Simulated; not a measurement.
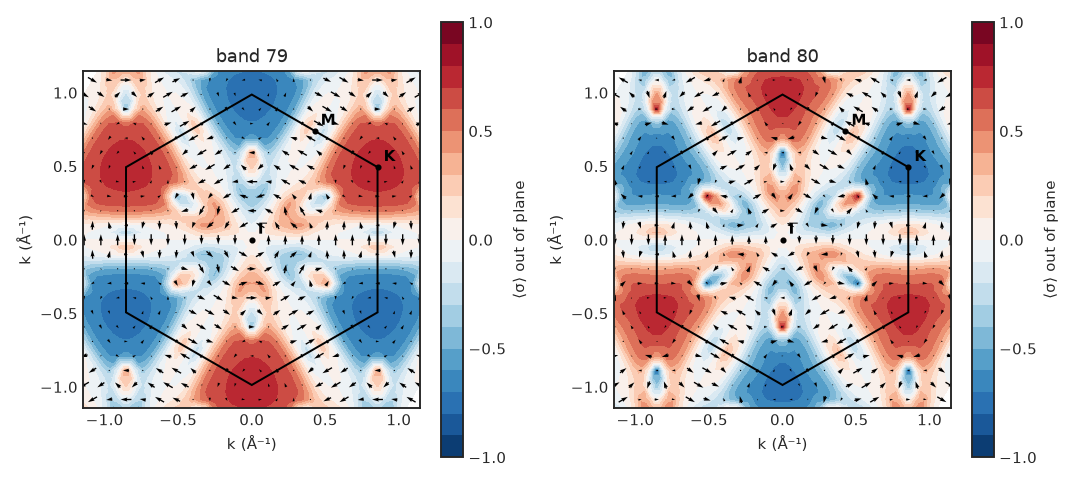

Spin texture of a single layer of Bi$_{2}$TeSe$_{2}$ (space group of the slab cell P3m1) in the plane k₃ = 0, seen along b₁ × b₂: arrows give the in-plane part of ⟨σ⟩, colours the part out of the plane.

Method: DFT PBE, spin-orbit coupling, plane waves, PAW; levels and slopes on a dense k mesh at the converged density. Non-magnetic. The levels come from a k mesh of 30×30×1 points. The geometry was not relaxed. The cell comes from a database of computed structures, not from a measurement.

Question: How is the spin locked to momentum in these bands?

Answer: Band 79 (conduction band): the spin expectation value has a mean length of 0.6, partly in and partly out of the plane; near Γ it winds anticlockwise, at right angles to k (Rashba-like); its out-of-plane part is +0.8 at the labelled K point and −0.8 at the opposite point. Band 80 (conduction band): the spin expectation value has a mean length of 0.5, partly in and partly out of the plane; near Γ it winds clockwise, at right angles to k (Rashba-like); its out-of-plane part is −0.8 at the labelled K point and +0.8 at the opposite point.

Question: Why are these bands spin-split?

Answer: The structure has no inversion centre, so spin-orbit coupling splits the pair at general k (symmetry can keep it degenerate on some lines and at time-reversal-invariant points), and the spin at −k is opposite to that at k. Bands 79 and 80 lie up to 0.34 eV apart in this plane.

The run behind this (5 atoms in its input) took 11 min of wall time on 2 threads of Arm Neoverse V2, with a peak memory of 2.8 GiB. Command: `dft run input.yaml --threads 2 --pin off --max-ram 5120MiB --backend cpu --events-out ev --progress --plain --runs-dir out`. The host was shared, so the time is rough. The program was a development build.
